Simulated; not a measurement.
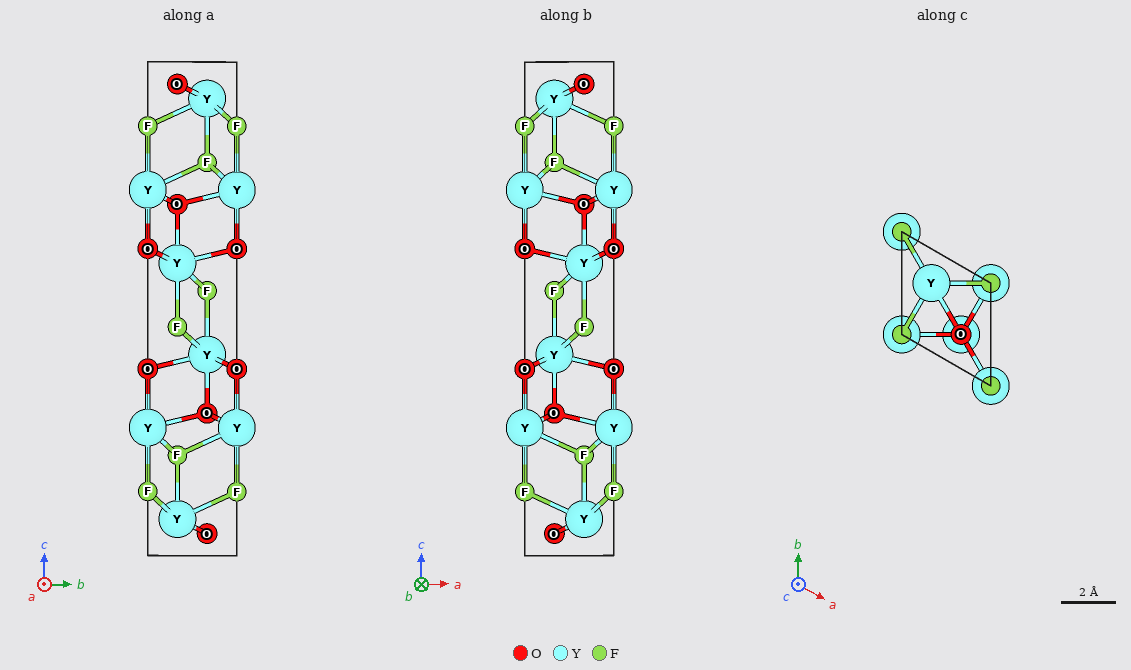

View along the a axis, along the b axis and along the c axis, drawn as a ball-and-stick model. Lines trace the edges of the drawn cell (a repeat of the simulation cell).

Pairs joined by sticks: F–Y up to 3.03 Å, O–Y up to 2.79 Å (cut-off distances).

The composition is YOF.

What is the coordination of O?

Each O has four Y in a distorted tetrahedral arrangement at about 2.2 to 2.3 Å.

What kind of network do the bonds form?

The bonds build a three-dimensional framework.

The initial geometry was a structure listed in the Materials Project. The cell was then strained or its atoms displaced on purpose. It went into a calculation with the program.

The PBE single point behind this (6 atoms in its input) took 23 s of wall time on one thread of Intel Xeon 6975P-C (Granite Rapids), with a peak memory of 0.78 GiB. The host was shared, so the time is rough. The program was a development build.
